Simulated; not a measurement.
# Cu: what the fields show

```
CELL_PARAMETERS angstrom
2.53410 0.00000 0.00000
-1.26705 2.19459 0.00000
0.00000 0.00000 4.11257
ATOMIC_POSITIONS crystal
Cu 0.33333 0.66667 0.25000
Cu 0.66667 0.33333 0.75000
```

Space group P6₃/mmc; a cell that goes back to a database of computed crystals (as listed there, or changed since), not necessarily the ambient phase; computed pressure about 9 GPa in this cell; spin-polarised.

Level of theory: DFT, r2SCAN, PAW with the program's default frozen-core files, scalar-relativistic.

Core electrons are frozen (PAW), and the valence fields are smoothed inside the atomic spheres.

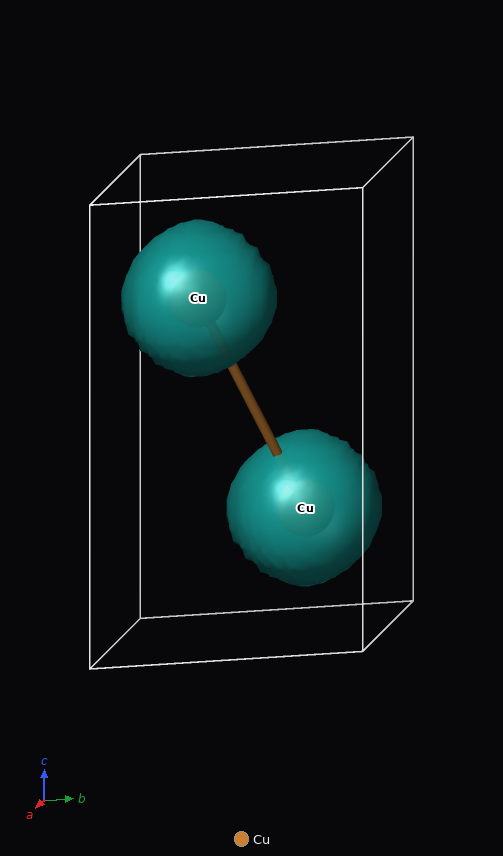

Figure 1. Isosurface of the magnetisation density (up minus down) at +0.08 e/Å³ (teal), seen slightly off an axis. Sticks mark near contacts.

Which atoms carry the moments, and with what signs?

The largest spin moments sit on Cu: +0.6 μB (×2) in one cell of 2 atoms: parallel main moments (a ferromagnetic arrangement) in this solution. The cell of the calculation (2 atoms) carries 1.6 μB of net spin moment.

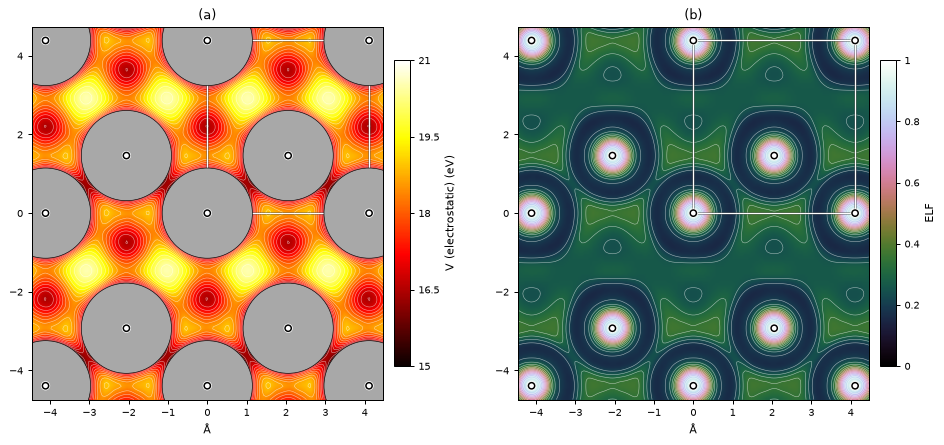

Figure 2. (a) electrostatic potential energy of an electron; (b) electron localisation function on the (110) plane of the conventional cell. Circles mark the nuclei in the plane (Cu). Grey discs cover the atomic cores in the potential map.

What do the fields say about this system?

The section cuts through Cu sites.
Cu–Cu (2.52 Å): the ELF is about 0.25 at the midpoint; no shared electron pair shows on this line.
The features right at Cu lie inside the PAW spheres, where the map follows smoothed inner orbitals and isn't to be read closely.
Outside the cores the potential energy rises away from the atoms and is highest about 1.8 Å from the nearest atoms; its zero is arbitrary.

Does the calculation make it a metal, or give it a gap?

It is metallic or semimetallic at this level of theory: no gap opens.

Run time: the run behind this (2 atoms in its input) took 44 s of wall time on one thread of Arm Neoverse V1, with a peak memory of 0.52 GiB. Command: `dft run input.yaml --threads 1 --pin off --max-ram 3072MiB --backend cpu --events-out ev --progress --plain --runs-dir out`. The host was shared, so the time is rough. The program was a development build.
